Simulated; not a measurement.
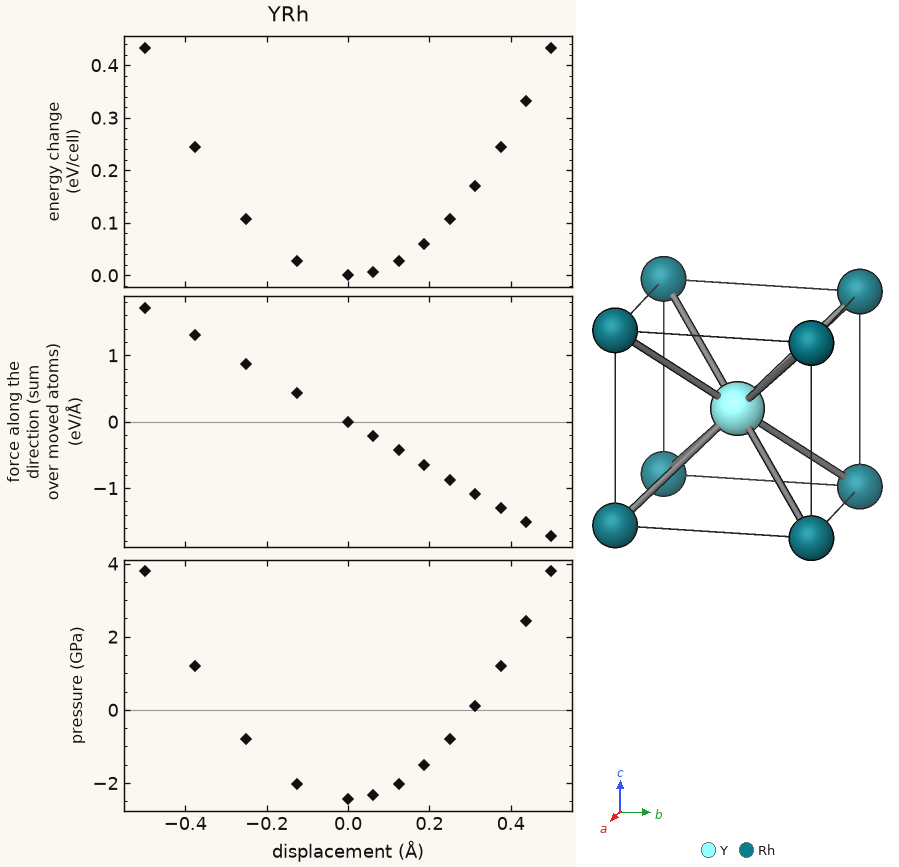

Plotted: energy change, force along the direction (sum over moved atoms) and pressure against displacement for YRh, space group Pm-3m (No. 221). The cell is drawn beside the plot.

The given structure:
```xyz
2
Lattice="3.4070 0.0000 0.0000 0.0000 3.4070 0.0000 0.0000 0.0000 3.4070" Properties=species:S:1:pos:R:3 pbc="T T T"
Y     1.7035    1.7035    1.7035
Rh    0.0000    0.0000    0.0000
```

How it was computed, with an electronic-structure code: all atoms of one element of a crystal moved along a line, all else fixed, by plane-wave density functional theory with PAW datasets, free energies less that of the undisturbed cell, pressure positive in compression; scalar-relativistic. Level: PBEsol, no spin polarisation.

wave cutoff 420 eV; k mesh 14×14×14; occupations Gaussian; smearing width 0.15 eV; k shift (0, 0, 0) (mesh steps); start as given; moved element Y; direction (0, 0, 1) (Cartesian unit vector).

The points at displacement −0.375, −0.125, 0.25 and 0.5 follow from computed ones by symmetry.

Question: Is the given structure stable along this path?

Answer: Yes: the energy rises on both sides of the starting structure, which is therefore a minimum along this path.

Question: Read off the course of the force along the direction (sum over moved atoms).

Answer: It falls from 1.71 eV/Å at displacement −0.5000 Å to −1.71 eV/Å at 0.5000 Å, and changes sign near 0.00 Å.

Note: reference crystal is not relaxed.

Time and hardware: 9 of the runs behind this (PBEsol single point; inputs of 2 atoms) took 4.2 to 16 s of wall time each (median 11 s), on one thread of Arm Neoverse V1 or Arm Neoverse V2. Launch command: `dft run input.yaml --threads 1 --pin off --max-ram 2560MiB --backend cpu --events-out ev --progress --plain --runs-dir out`. The hosts were shared with other jobs. The program was a development build.
